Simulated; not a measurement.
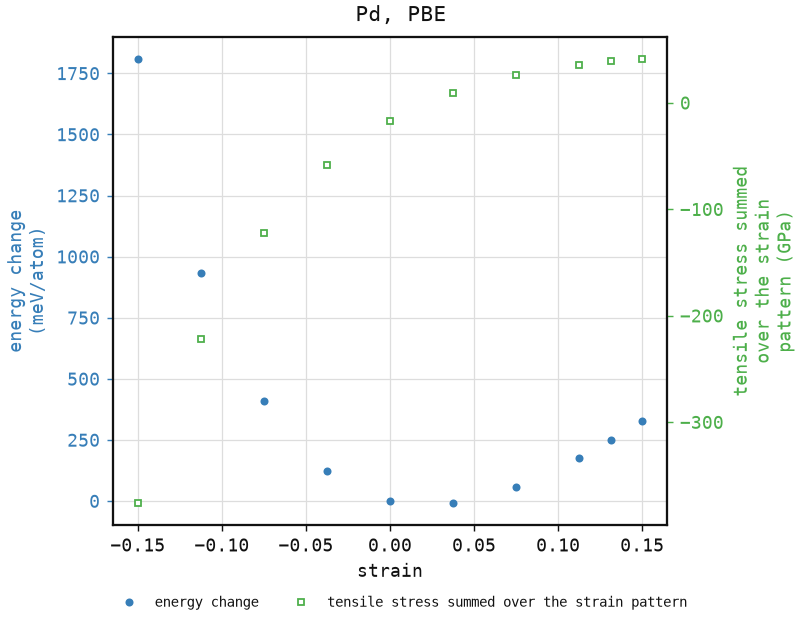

The plot gives the computed energy change and tensile stress summed over the strain pattern against strain for Pd, space group Fm-3m (No. 225).

Starting cell:
```yaml
crystal:
  lattice:
    - [0.00000, 1.94490, 1.94490]
    - [1.94490, 0.00000, 1.94490]
    - [1.94490, 1.94490, 0.00000]
  atoms:
    - { symbol: Pd, position: [0.00000, 0.00000, 0.00000] }
```

Method: homogeneous strain of a crystal along one Voigt pattern with engineering shear, fractional coordinates fixed, by plane-wave density functional theory with PAW datasets, free energies less that of the undisturbed cell; scalar-relativistic. Level: PBE, no spin polarisation.

- wave cutoff: 420 eV
- k mesh: 8×8×8
- occupations: Gaussian
- smearing width: 0.15 eV
- k shift: (0, 0, 0) (mesh steps)
- start: as given
- strain pattern: (1, 1, 0, 0, 0, 0) (xx yy zz yz xz xy with engineering shear)

> Does the undistorted structure sit at the bottom of the curve?

No: the energy falls towards positive values, so the start isn't a stationary minimum along this path.

> At which strain is the energy change least?

The lowest computed point is at strain 0.0375 (−9 meV/atom).

Limits of the calculation: coarse k mesh; reference crystal is not relaxed.

Run times: 10 of the runs behind this (PBE single point) took 1 to 1.8 s of wall time each (median 1.5 s), on one thread of Arm Neoverse N1. Launch command: `dft run input.yaml --threads 1 --pin off --max-ram 1536MiB --backend cpu --events-out ev --progress --plain --runs-dir out`. The hosts were shared with other jobs. The program was a development build.
